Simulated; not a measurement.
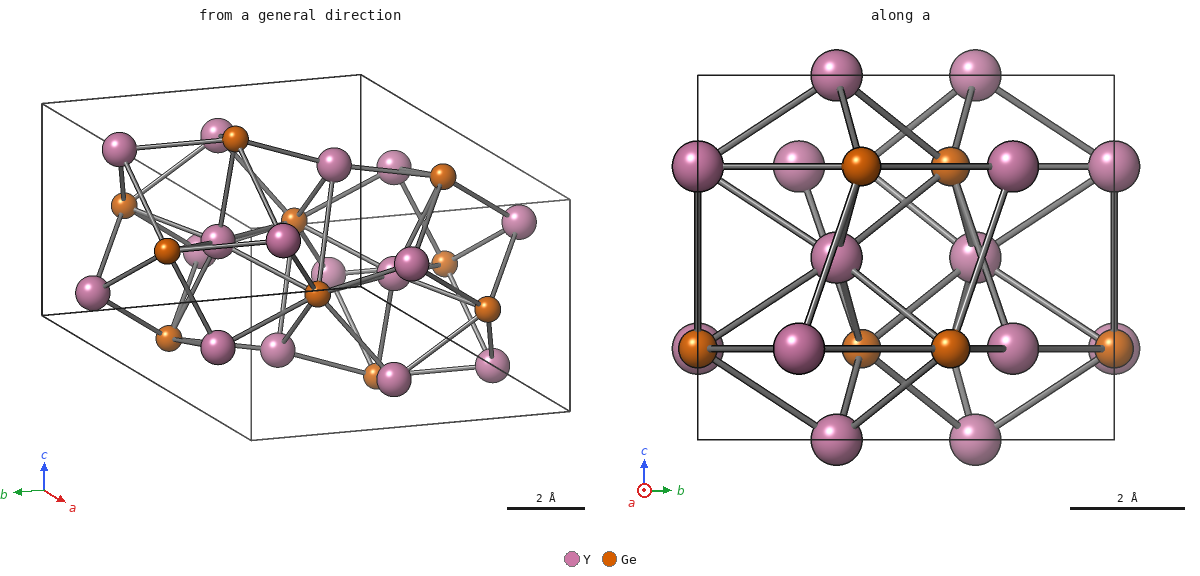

The crystal in a ball-and-stick representation, seen from a general direction and along the a axis. The wireframe shows the conventional unit cell.

Treated as bonds: Ge–Y up to 3.68 Å (cut-off distances).

Formula?

Y₅Ge₃. The cell holds 10 Y, 6 Ge, counting shared atoms by their share.

State the lattice type.

Primitive hexagonal.

Space group?

P6_3/mcm (No. 193), with Y on 6g, Y on 4d and Ge on 6g.

Does the bonding give isolated units, chains, sheets or a framework?

The bonds build a three-dimensional framework.

Source of the structure: a structure listed in the Materials Project. This is the structure after a relaxation with DFT r2SCAN, scalar-relativistic, plane waves, PAW.

Time and hardware: the r2SCAN cell relaxation behind this needed 2.4 min of wall time on 4 threads of Intel Xeon Platinum 8375C (Ice Lake). Shared host; development build.
